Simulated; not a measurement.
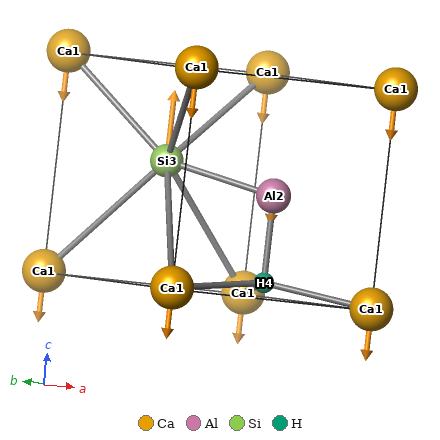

The system is CaAlSiH (P3m1, No. 156; 4 atoms in the cell); the picture shows the reference structure; orange arrows give the pattern of the mode. The energy is mapped over a normal mode and a strain (zone-centre modes of the 4-atom cell of this scan) (x along [1 0 0], y along [1 2 0], z along [0 0 1] of the conventional cell). First axis: amplitude of mode 4 (189 cm⁻¹), largest displacement in the unstrained cell. Second axis: equal normal strain along x, y and z. Nothing is relaxed (the pattern is fixed in fractional coordinates). The grid has 11 × 7 points. Points are written as (first, second). All energies are given in meV per cell relative to the lowest grid point. The band gap closes in part of the range. Level of theory: DFT LDA, scalar-relativistic, plane waves, PAW. Settings: cutoff 520 eV, k-mesh 9×9×8 in the order of the run's cell vectors, gaussian smearing 0.03 eV, no spin polarisation.

Its coordinates:

```
CELL_PARAMETERS angstrom
4.08955 0.00000 0.00000
-2.04478 3.54166 0.00000
0.00000 0.00000 4.45758
ATOMIC_POSITIONS crystal
Ca 0.00000 0.00000 0.00709
Al 0.66667 0.33333 0.46420
Si 0.33333 0.66667 0.56585
H 0.66667 0.33333 0.06956
```

The input of one point:

```yaml
crystal:
  lattice:
    - [4.0895539121, 0.0, 0.0]
    - [-2.0447769561, 3.541657578, 0.0]
    - [0.0, 0.0, 4.457577863]
  atoms:
    - { symbol: Ca, position: [1.0, 0.0, 0.0070869358] }
    - { symbol: Al, position: [0.6666666667, 0.3333333333, 0.4641972688] }
    - { symbol: Si, position: [0.3333333333, 0.6666666667, 0.5658519479] }
    - { symbol: H, position: [0.6666666667, 0.3333333333, 0.0695638475] }
basis:
  ecutwfc: 520.0
kpoints:
  mp_grid: { grid: [9, 9, 8] }
hamiltonian:
  xc: lda
scf:
  occupations: { method: gaussian, width: 0.03 }
output:
  forces: true
  stress: true
  eigenvalues: true
```

Range: amplitude of mode 4 (189 cm⁻¹), largest displacement in the unstrained cell from −0.148 to 0.148 Å; equal normal strain along x, y and z from −2.50 to 2.50 %.

What landscape does the calculation give?

The lowest grid point is at (0.000 Å, 0.00 %). It is the only kind of minimum in the scanned range. The highest grid point, (0.148 Å, −2.50 %), lies 165 meV above the lowest.

```
second ↓, first →  −0.148  −0.118  −0.089  −0.059  −0.030  0.000  0.030  0.059  0.089  0.118  0.148
             2.50     126     109      96      86      80     77     79     85     96    112    132
             1.67      86      68      54      44      38     35     37     44     56     72     94
             0.83      62      43      29      18      11      9     11     18     30     48     71
             0.00      55      36      20       9       2      0      2     10     23     41     65
            −0.83      67      47      31      19      12      9     12     20     34     53     78
            −1.67     100      79      62      49      42     39     42     50     64     85    111
            −2.50     154     132     114     101      93     90     93    102    116    137    165
```

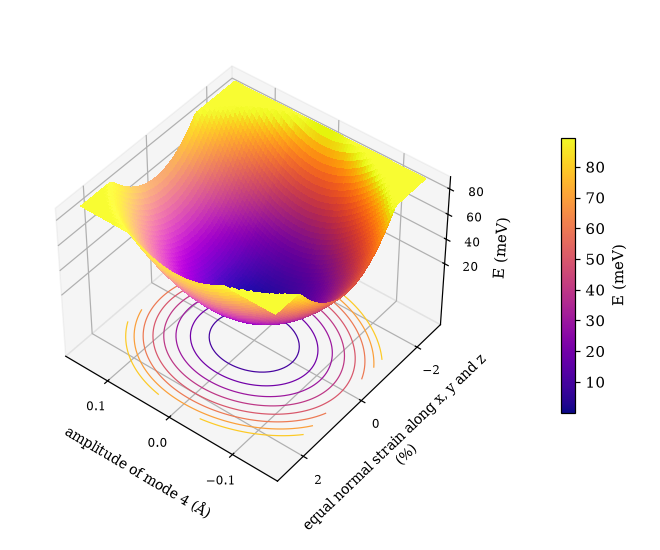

The picture shows a relief with its contours projected below, the highest walls cut off. Between grid points the surface is interpolated.

Time for the 77 points that were run: 6 min on 1 thread of Intel(R) Xeon(R) 6975P-C (Granite Rapids), with other jobs on the host.
